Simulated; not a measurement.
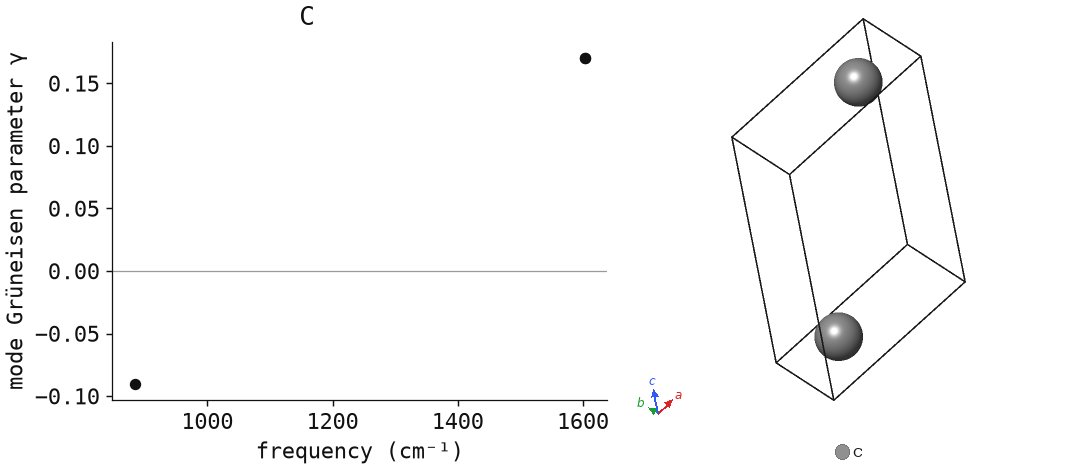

The picture above shows the mode Grüneisen parameters against frequency for C, space group R-3m (No. 166). The cell is drawn beside the plot.

The given structure:
```xyz
2
Lattice="1.2225 0.7058 3.3040 -1.2225 0.7058 3.3040 0.0000 -1.4116 3.3040" Properties=species:S:1:pos:R:3 pbc="T T T"
C     0.0000    0.0000    1.6510
C     0.0000    0.0000    8.2608
```

How it was computed, with an electronic-structure code: mode Grüneisen parameters, minus d ln(frequency) over d ln(volume), from cells at 0.98 and 1.02 times the rest volume with shape and atoms relaxed, modes matched by rank; plane waves with PAW datasets, Γ-centred k mesh. Level: LDA, no spin polarisation.

- wave cutoff: 420 eV
- k mesh: 12×12×12
- occupations: fixed
- phonon method: linear response
- q mesh: 1×1×1

Question: What range do the mode Grüneisen parameters cover, and does any mode soften under pressure?

Answer: They run from −0.09 to 0.17; 1 of the 3 modes have negative values and soften under compression.

Keep in mind: a crossing between the sampled k points may be missed; field response not converged on the k mesh.

The computed values:

```
     at  frequency (cm⁻¹)      γ
(0 0 0)             884.4  -0.09
(0 0 0)            1602.6   0.17
(0 0 0)            1602.6   0.17
```

Wall time of the runs: LDA fixed-volume relaxation (2 runs, 2 atoms), 17 to 29 s each; LDA cell relaxation (2 atoms), 23 s; LDA phonon run (3 runs), 3.7 to 3.9 min each. They ran on one thread of Intel Xeon at 2.5 GHz (Skylake/Cascade Lake). Each time covers all that its run computed. The hosts were shared with other jobs. The program was a development build.
